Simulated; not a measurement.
# TiSi2: a changed input and its effect

System: TiSi2 (P1, 6 atoms in the cell).
Method of run 1: Kohn-Sham DFT of a periodic cell, PBE, built-in PAW, no spin polarisation.

The structure derives from a Materials Project entry. Text and figures count atoms from 1; the logs count them from 0 in places.

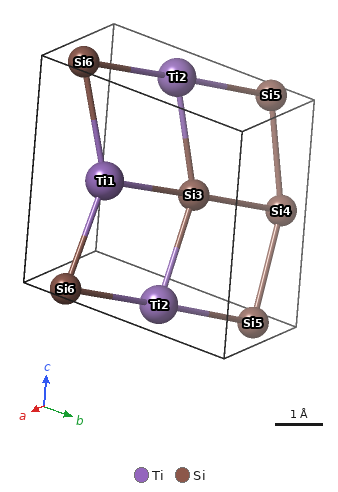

The structure as given in the input (ball-and-stick view of the reduced cell, seen slightly off an axis; atoms are numbered from 1 in the order of the input).

### Input, run 1
```yaml
crystal:
  lattice:
    - [0.0, 4.1175163063, 4.2628978354]
    - [2.3895119538, 0.0, 4.2628978354]
    - [2.3895119538, 4.1175163063, 0.0]
  atoms:
    - { symbol: Ti, position: [0.729809, 0.766008, 0.754516] }
    - { symbol: Ti, position: [0.509808, 0.4938, 0.488125] }
    - { symbol: Si, position: [0.4119, 0.088629, 0.401217] }
    - { symbol: Si, position: [0.08792, 0.415841, 0.089056] }
    - { symbol: Si, position: [0.155235, 0.853854, 0.164618] }
    - { symbol: Si, position: [0.852637, 0.149469, 0.827582] }
hamiltonian:
  xc: pbe
  pseudopotentials: { kind: paw }
kpoints:
  mp_grid: { grid: [7, 7, 7] }
scf:
  occupations: { method: fermi_dirac, width: 0.05 }
output:
  forces: true
  stress: true
  eigenvalues: true
  write_density: true
  write_potential: true
  elf: true
  volumetric_format: npy
```

Launched with:
```bash
dft run input.yaml --threads 2 --pin off --max-ram 5120MiB --backend cpu --events-out ev --progress --plain --runs-dir out
```

Hardware: 2 threads of Arm Neoverse V1, 24 GiB of memory available, shared host.

### Output, shortened to warnings, some set-up lines, iterations and results (run 1)
```
Basis set: ecut = 420 eV, 1617 PW (Γ), exchange–correlation on 80×72×64 points (8 copies of the dense FFT grid, shifted against one another)
Symmetry: 1 space group operations
k-points: 172 of 343 (time reversal used)
Initial density: superposition of atomic densities (neutral atoms: chi_scale 0, normalization atom), corrected by the library's trained network
[...]
SCF iter   1: F=—  HF=-7545.825586 eV  |F-HF|=—  |Δ(HF+E_count)|=         —  Δρ=4.22e-3  dr2=2.12e-2  ethr=1.77e-3  ⟨swp⟩=6.4  Hψ=22681  notcnv=0
SCF iter   2: F=—  HF=-7545.823254 eV  |F-HF|=—  |Δ(HF+E_count)|=   2.33e-3  Δρ=1.98e-3  dr2=4.00e-3  ethr=5.29e-5  ⟨swp⟩=2.0  Hψ=6771  notcnv=0  defer=53
SCF iter   3: F=—  HF=-7545.822925 eV  |F-HF|=—  |Δ(HF+E_count)|=   3.30e-4  Δρ=5.53e-4  dr2=3.26e-4  ethr=1.00e-5  ⟨swp⟩=2.6  Hψ=6239  notcnv=0  defer=53
SCF iter   4: F=—  HF=-7545.822879 eV  |F-HF|=—  |Δ(HF+E_count)|=   4.52e-5  Δρ=9.29e-5  dr2=7.20e-6  ethr=8.14e-7  ⟨swp⟩=2.0  Hψ=6198  notcnv=0  defer=53
SCF iter   5: F=—  HF=-7545.822872 eV  |F-HF|=—  |Δ(HF+E_count)|=   7.59e-6  Δρ=1.79e-5  dr2=1.84e-7  ethr=1.80e-8  ⟨swp⟩=2.1  Hψ=6198  notcnv=0  defer=53
SCF iter   6: F=-7545.822872 eV  HF=-7545.822872 eV  |F-HF|=6.32e-9  |Δ(HF+E_count)|=   2.62e-8  Δρ=3.30e-6  dr2=9.17e-9  ethr=2.50e-10  ⟨swp⟩=9.4  Hψ=27237  notcnv=0
SCF 1 converged in 6 iterations: F = -7545.822872 eV  dr2 = 9.17e-9
SCF converged after 6 iterations
Free energy (F): -7545.822872 eV
Harris-Foulkes:  -7545.822872 eV  (|F-HF|=6.32e-9)
Internal energy: -7545.802506 eV  (E = F + TS)
E sigma→0 (E₀):  -7545.812689 eV
Entropy (-TS):   -0.020366 eV (-3.394 meV/atom)
Fermi energy:    12.627101 eV
--- Per-component energies (eV) ---
  E_band       = -213.791540
  E_kinetic    = 720.325820
  E_local      = -2023.628442  (includes V_loc(G=0)·N_el)
  E_nonlocal   = 117.230146
  E_hartree    = 883.124787
  E_xc         = -423.772322
  E_vxc        = -441.886564  (∫ρ·V_xc dr)
  E_paw        = -4146.246165  (= ΣΔE_a)
  E_vpaw       = -352.078163  (= ΣTr[D̂ρ^β])
  E_aug_tail   = 0.000261  (compensation charges beyond the density's cutoff)
  E_ewald      = -2672.836591
  E_smearing   = -0.020366  (= −TS)
  E_closure    = -0.000000  (closes the sum)
  Σ components = -7545.822872   (vs F -7545.822872, Δ=0.00e0)
--- Forces (eV/Å), atoms counted from 1 ---
  atom   1  Ti    -0.94197364     0.46535779     0.31447825
  atom   2  Ti     0.60842994    -0.10579217    -0.21312389
  atom   3  Si     0.19414401     0.14691493     0.11191817
  atom   4  Si     0.04719381    -0.30053633     0.30010880
  atom   5  Si    -0.27362367     0.03628789    -0.56571828
  atom   6  Si     0.36582994    -0.24222796     0.05232287
  max |Σ_I F_I| component: 1.41e-5 eV/Å
--- Stress (GPa, compression-positive) ---
        2.739004      -0.552395      -1.198473
       -0.552395       1.345748       1.332132
       -1.198473       1.332132       3.887351
  P = ⅓ Tr σ = 2.6574 GPa (26.574 kbar)
```

The input of run 2 differs as follows (lines with − go, lines with + come):
```diff
-    - { symbol: Ti, position: [0.729809, 0.766008, 0.754516] }
-    - { symbol: Ti, position: [0.509808, 0.4938, 0.488125] }
-    - { symbol: Si, position: [0.4119, 0.088629, 0.401217] }
-    - { symbol: Si, position: [0.08792, 0.415841, 0.089056] }
-    - { symbol: Si, position: [0.155235, 0.853854, 0.164618] }
-    - { symbol: Si, position: [0.852637, 0.149469, 0.827582] }
+    - { symbol: Ti, position: [0.75, 0.75, 0.75] }
+    - { symbol: Ti, position: [0.5, 0.5, 0.5] }
+    - { symbol: Si, position: [0.41256561, 0.08743439, 0.41256561] }
+    - { symbol: Si, position: [0.08743439, 0.41256561, 0.08743439] }
+    - { symbol: Si, position: [0.16256561, 0.83743439, 0.16256561] }
+    - { symbol: Si, position: [0.83743439, 0.16256561, 0.83743439] }
-  write_density: true
-  write_potential: true
-  elf: true
-  volumetric_format: npy
```

Predict how the results change.

With the same functional and potentials, run 2 lies 15.1 meV per atom lower. The pressure goes from 2.66 to 2.07 GPa. The largest force goes from 1.097 to 0.020 eV/Å. The number of SCF iterations is the same. The irreducible k-points go from 172 to 64. On the same kind of shared host run 2 took about 0.17 times as long.

### Output, shortened to warnings, some set-up lines, iterations and results (run 2)
```
Basis set: ecut = 420 eV, 1617 PW (Γ), exchange–correlation on 80×72×64 points (8 copies of the dense FFT grid, shifted against one another)
Symmetry: 8 space group operations
k-points: 64 of 343
Initial density: superposition of atomic densities (neutral atoms: chi_scale 0, normalization atom), corrected by the library's trained network
[...]
SCF iter   1: F=—  HF=-7545.916375 eV  |F-HF|=—  |Δ(HF+E_count)|=         —  Δρ=4.27e-3  dr2=2.20e-2  ethr=1.77e-3  ⟨swp⟩=6.3  Hψ=8378  notcnv=0  defer=2
SCF iter   2: F=—  HF=-7545.913826 eV  |F-HF|=—  |Δ(HF+E_count)|=   2.55e-3  Δρ=1.98e-3  dr2=4.09e-3  ethr=5.50e-5  ⟨swp⟩=2.0  Hψ=2526  notcnv=0  defer=19
SCF iter   3: F=—  HF=-7545.913462 eV  |F-HF|=—  |Δ(HF+E_count)|=   3.63e-4  Δρ=5.63e-4  dr2=3.43e-4  ethr=1.02e-5  ⟨swp⟩=2.6  Hψ=2303  notcnv=0  defer=19
SCF iter   4: F=—  HF=-7545.913412 eV  |F-HF|=—  |Δ(HF+E_count)|=   5.03e-5  Δρ=9.62e-5  dr2=7.78e-6  ethr=8.57e-7  ⟨swp⟩=2.0  Hψ=2324  notcnv=0  defer=19
SCF iter   5: F=—  HF=-7545.913404 eV  |F-HF|=—  |Δ(HF+E_count)|=   7.58e-6  Δρ=1.81e-5  dr2=1.81e-7  ethr=1.94e-8  ⟨swp⟩=2.1  Hψ=2309  notcnv=0  defer=19
SCF iter   6: F=-7545.913404 eV  HF=-7545.913404 eV  |F-HF|=6.52e-9  |Δ(HF+E_count)|=   3.39e-8  Δρ=3.20e-6  dr2=9.46e-9  ethr=2.50e-10  ⟨swp⟩=6.4  Hψ=6599  notcnv=0
SCF 1 converged in 6 iterations: F = -7545.913404 eV  dr2 = 9.46e-9
SCF converged after 6 iterations
Free energy (F): -7545.913404 eV
Harris-Foulkes:  -7545.913404 eV  (|F-HF|=6.52e-9)
Internal energy: -7545.893222 eV  (E = F + TS)
E sigma→0 (E₀):  -7545.903313 eV
Entropy (-TS):   -0.020182 eV (-3.364 meV/atom)
Fermi energy:    12.636512 eV
--- Per-component energies (eV) ---
  E_band       = -213.423733
  E_kinetic    = 720.028667
  E_local      = -2024.487343  (includes V_loc(G=0)·N_el)
  E_nonlocal   = 117.062023
  E_hartree    = 883.905475
  E_xc         = -423.673680
  E_vxc        = -441.763688  (∫ρ·V_xc dr)
  E_paw        = -4146.216780  (= ΣΔE_a)
  E_vpaw       = -352.070067  (= ΣTr[D̂ρ^β])
  E_aug_tail   = 0.000245  (compensation charges beyond the density's cutoff)
  E_ewald      = -2672.511829
  E_smearing   = -0.020182  (= −TS)
  E_closure    = 0.000000  (closes the sum)
  Σ components = -7545.913404   (vs F -7545.913404, Δ=0.00e0)
--- Forces (eV/Å), atoms counted from 1 ---
  atom   1  Ti    -0.00000000     0.00000000    -0.00000000
  atom   2  Ti     0.00000000    -0.00000000     0.00000000
  atom   3  Si     0.00000000     0.02041235    -0.00000000
  atom   4  Si     0.00000000    -0.02041235     0.00000000
  atom   5  Si     0.00000000     0.02041235    -0.00000000
  atom   6  Si     0.00000000    -0.02041235     0.00000000
  max |Σ_I F_I| component: 1.39e-17 eV/Å
--- Stress (GPa, compression-positive) ---
        2.371905      -0.000000      -0.000000
       -0.000000       0.813904       0.000000
       -0.000000       0.000000       3.028536
  P = ⅓ Tr σ = 2.0714 GPa (20.714 kbar)
```

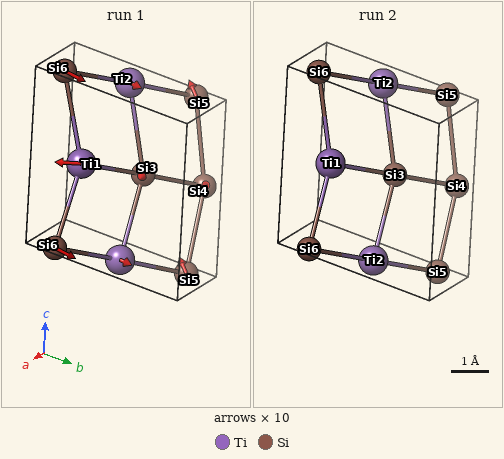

The two input geometries at one scale (ball-and-stick view of the reduced cell, seen slightly off an axis). The red arrows on the first give the shifts of the atoms relative to the cell, with their mean removed, magnified 10 times. The atom that moves furthest is Ti1 (0.075 Å). By element the largest moves are Ti 0.075 Å, Si 0.066 Å. (The mean shift of all atoms is removed.) The lattice vectors keep their values. Among the contacts that change: Ti2–Si5 2.657 → 2.739 Å, Ti1–Si4 2.852 → 2.779 Å, Ti1–Si3 2.810 → 2.739 Å, Ti1–Si5 2.486 → 2.547 Å.

### The two runs side by side

| quantity | run 1 | run 2 |
| --- | --- | --- |
| outcome | converged | converged |
| free energy per atom (eV) | −1257.6371 | −1257.6522 |
| energy per atom, smearing taken to zero (eV) | −1257.6354 | −1257.6506 |
| gap on the mesh (eV) | 0.00 | 0.00 |
| pressure (GPa) | 2.66 | 2.07 |
| largest force (eV/Å) | 1.097 | 0.020 |
| SCF iterations | 6 | 6 |
| irreducible k-points | 172 | 64 |
| plane waves at Γ | 1617 | 1617 |
| wall time (shared host) | 26 s | 4.4 s |
